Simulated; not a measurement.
Start from this file.

```
Ge Si
1.0
     5.54437    0.00000    0.00000
     0.00000    3.92117    0.00000
    -0.00468    0.00000    7.83754
Ge Si
4 4
Direct
  0.61941 0.25000 0.24362
  0.13018 0.75000 0.49813
  0.86982 0.25000 0.50187
  0.38059 0.75000 0.75638
  0.63016 0.25000 0.75593
  0.12003 0.75000 0.00171
  0.87997 0.25000 0.99829
  0.36984 0.75000 0.24407
```

Question: Say what kind of structure these coordinates give.

Answer: The compound is SiGe. It is primitive monoclinic, space group P2_1/m (No. 11). The cell has 8 atoms, namely 4 Si, 4 Ge. Si takes two kinds of site: 2e with three Ge and one Si in a tetrahedral arrangement (2.39 to 2.40 Å to Ge, 2.35 Å to Si); 2e with three Si and one Ge in a tetrahedral arrangement (2.35 to 2.37 Å to Si, 2.41 Å to Ge). Ge takes two kinds of site: 2e with three Si and one Ge in a tetrahedral arrangement (2.40 to 2.41 Å to Si, 2.45 Å to Ge); 2e with three Ge and one Si in a tetrahedral arrangement (2.43 to 2.45 Å to Ge, 2.39 Å to Si). The bonds build a three-dimensional framework.

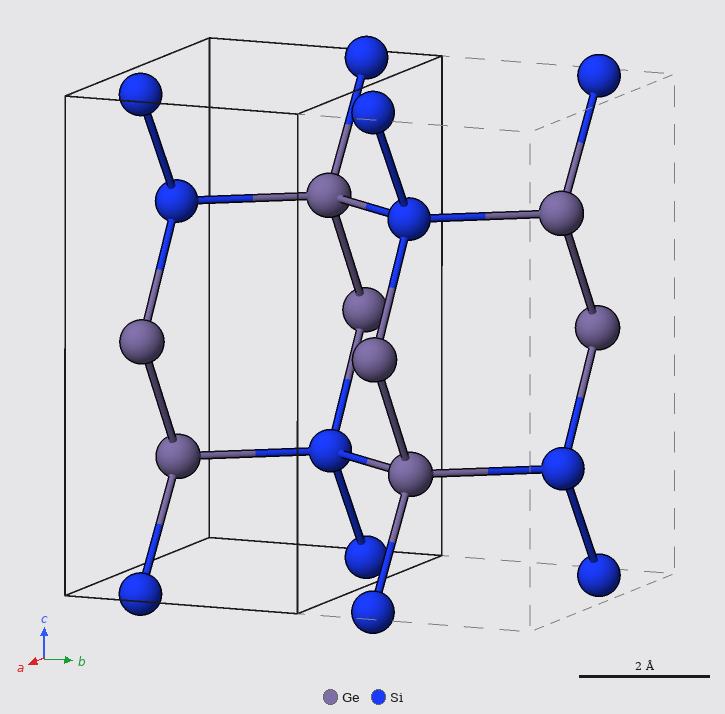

Ball-and-stick drawing of the structure, looking slightly off an axis. A block of 1×2×1 cells is shown, with one conventional unit cell in solid outline. Colours: silicon blue, germanium purple.

The structure comes from a structure based on an entry of the Crystallography Open Database. This is the structure after a relaxation with DFT PBEsol, scalar-relativistic, plane waves, PAW.

Cost: the PBEsol cell relaxation behind this (8 atoms in its input) took 2.9 min (wall time) on 2 threads of Arm Neoverse V1, with a peak memory of 0.89 GiB. The command was `dft run input.yaml --threads 2 --pin off --max-ram 5120MiB --backend cpu --events-out ev --progress --plain --runs-dir out`. The host was shared, and the program was a development build.
